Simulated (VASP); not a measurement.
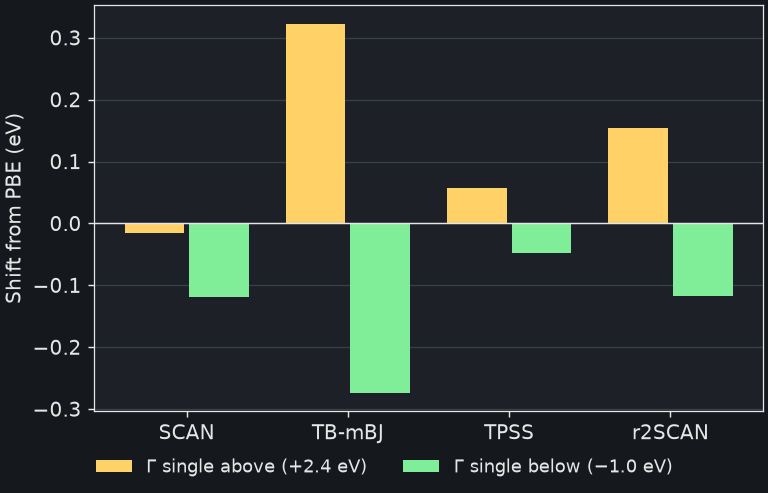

Levels near the Fermi level of PtZn, space group P4/mmm (No. 123), 2 atoms in the cell (a = 2.864 Å, c = 3.510 Å (tetragonal axes)), a metal, by five methods on one cell, as shifts from PBE. Each level is counted from the Fermi level of its run and named by k point, degeneracy (spin aside) and side; the legend gives its PBE energy.

Which method departs most from PBE, and how?

Answer. TB-mBJ: it moves Γ single above by +0.32 eV and Γ single below by −0.27 eV. At these levels the other methods stay within 0.15 eV of PBE.

| method | Γ single above (eV) | Γ single below (eV) |
| --- | --- | --- |
| PBE | 2.44 | −0.96 |
| SCAN | 2.42 | −1.08 |
| TB-mBJ | 2.76 | −1.23 |
| TPSS | 2.50 | −1.01 |
| r2SCAN | 2.59 | −1.08 |

Settings. PBE: VASP PAW PBE potentials, release 64 (Pt, Zn), 9×9×8 k mesh, 520 eV cutoff, Fermi-Dirac smearing of 0.05 eV (VASP). SCAN: VASP PAW PBE potentials, release 64 (Pt, Zn), 9×9×8 k mesh, 520 eV cutoff, Fermi-Dirac smearing of 0.05 eV (VASP 6.6.1). TB-mBJ: VASP PAW PBE potentials, release 64 (Pt, Zn), 9×9×8 k mesh, 520 eV cutoff, Fermi-Dirac smearing of 0.05 eV (VASP 6.6.1). TPSS: VASP PAW PBE potentials, release 64 (Pt, Zn), 9×9×8 k mesh, 520 eV cutoff, Fermi-Dirac smearing of 0.05 eV (VASP). r2SCAN: VASP PAW PBE potentials, release 64 (Pt, Zn), 9×9×8 k mesh, 520 eV cutoff, Fermi-Dirac smearing of 0.05 eV (VASP). No run carries moments or holds spin-orbit coupling.

Spin-orbit coupling is left out, which matters for Pt. SCAN, TB-mBJ, TPSS and r2SCAN: the PAW data sets were made with another functional. TB-mBJ: this is a model potential built to give gaps, with no total energy. The Fermi levels are those of this mesh and smearing.

Wall-clock times with 2 atoms in the input: PBE single point, 15 s; r2SCAN single point, 1.9 min; TB-mBJ band structure, 4.3 min; TPSS band structure, 9.1 min; SCAN band structure, 9.4 min. They ran on one MPI rank of various AMD EPYC and Intel Xeon processors. Launch command: `mpirun -np 1 vasp_std > vasp.out`. This isn't a like-for-like benchmark. The hosts were shared with other jobs.
